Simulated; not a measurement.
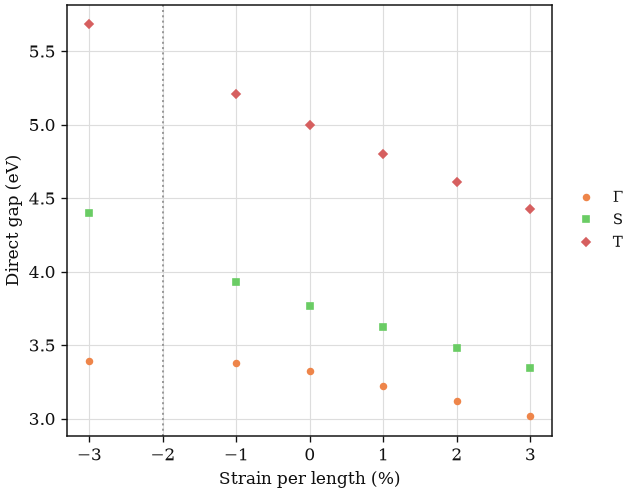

Direct gap at each named k point. The names follow the standardised cell of this lattice; in reduced coordinates of the cell that was run, S is (0.5, 0, 0) and T is (0, −0.5, 0.5). One run is left out (dotted line).

System: Ta₂O₅, space group Cmmm (No. 65), 7 atoms in the primitive cell, relaxed with r2SCAN; unstrained, a = 3.84 Å, b = 3.86 Å, c = 6.79 Å, α = 90.00°, β = 106.41°, γ = 90.00°. All lengths are scaled by the strain listed, and the atoms are relaxed again with r2SCAN. Points keep the names and reduced coordinates of the unstrained primitive cell. r2SCAN, built-in PAW set, no spin polarisation, no spin-orbit coupling, 8×6×8 k mesh, 500 eV cutoff, fixed occupations.

| strain | Γ (eV) | S (eV) | T (eV) |
| --- | --- | --- | --- |
| −3 % | 3.39 | 4.40 | 5.68 |
| −1 % | 3.38 | 3.93 | 5.21 |
| 0 % | 3.32 | 3.77 | 5.00 |
| +1 % | 3.22 | 3.62 | 4.80 |
| +2 % | 3.12 | 3.48 | 4.61 |
| +3 % | 3.02 | 3.35 | 4.43 |

Fill in the row for −2 %.

Fits through the other points give 3.39 eV at Γ, 4.16 eV at S and 5.44 eV at T (parabolas). The run itself gives 3.39, 4.12 and 5.44 eV, within 0.04 eV of the estimates.

How fast do these gaps move with strain?

Straight lines through the points have slopes of −169 at S and −209 at T (meV for each 1 % of strain). The points bend away from straight lines by up to 0.08 eV, so these are means over the range. No slope is given for Γ, where the curve bends too much.

The smallest gap over all k points computed is 2.86, 2.82, 2.76, 2.69, 2.61, 2.53 and 2.45 eV in turn; it lies up to 0.64 eV under the lowest value plotted. Spin-orbit coupling is left out, which matters for Ta. The PAW data sets were made with another functional. LDA, GGA and most meta-GGA functionals understate gaps. The cell comes from a database of computed structures, and whether it is the stable form of this composition wasn't checked. Y is left out: the lowest level there has a kink along the series, as when two levels cross.

Run times: 7 timed runs behind this (r2SCAN single point; inputs of 7 atoms) needed 22 to 31 s of wall time each (median 24 s), on 2 threads of AMD EPYC 7R13 (Zen 3). Launch command: `dft run input.yaml --threads 2 --pin off --max-ram 29491MiB --backend cpu --events-out ev --progress --plain --runs-dir out`. The hosts were shared with other jobs. The program was a development build.
